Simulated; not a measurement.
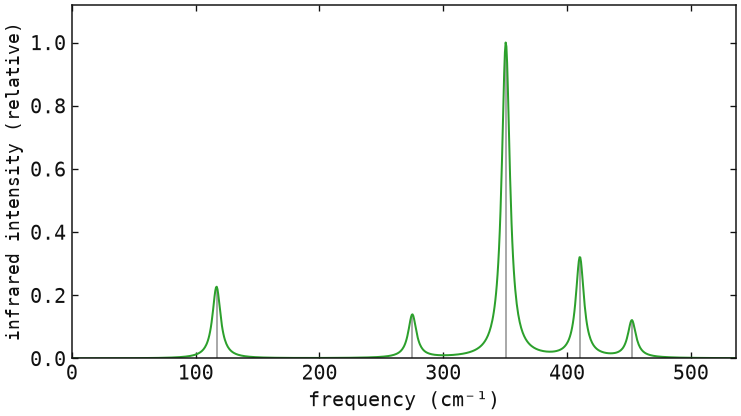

The plot gives the computed infrared spectrum of the zone-centre phonons. Lines are broadened by Lorentzians of 8 cm⁻¹ full width; the spectrum is scaled to its strongest line. These are zero-field (TO) frequencies; inactive modes don't show.

How it was computed, with an electronic-structure code: perturbation theory at the zone centre of a relaxed insulator, optical modes (intensities summed over a level), dielectric tensors and Born charges, a negative frequency is imaginary, spin-unpolarised plane waves. Level: PBEsol.

Q: For which of these solids was it computed?
A. SiO₂, C222_1 (No. 20), 15.3 Å³/atom
B. MgF₂, Pa-3 (No. 205), 10.1 Å³/atom
C. Li₂O, Pnma (No. 62), 7.6 Å³/atom
D. TiO₂, I4/m (No. 87), 11.8 Å³/atom

A: B, MgF₂: strongest line at 350.5, highest clear line at 452.4 cm⁻¹. The others give: SiO₂, strongest line at 1057.7, highest clear line at 1141.0 cm⁻¹; Li₂O, strongest line at 287.4, highest clear line at 574.5 cm⁻¹; TiO₂, strongest line at 815.6, highest clear line at 815.6 cm⁻¹.

For Li₂O, limits of the calculation: empty bands loosely converged; reference bands not vouched for.

For MgF₂, limits of the calculation: empty bands loosely converged; reference bands not vouched for.

For SiO₂, limits of the calculation: empty bands loosely converged; reference bands not vouched for.

For TiO₂, limits of the calculation: empty bands loosely converged; response not fully shown to be converged on the k mesh; reference bands not vouched for.

Cost: 4 timed runs behind this (PBEsol phonon) took 34 s to 2 min of wall time each, on one NVIDIA H100 GPU, with 2 threads of AMD EPYC 7R13 (Zen 3). The hosts were shared with other jobs. The program was a development build.
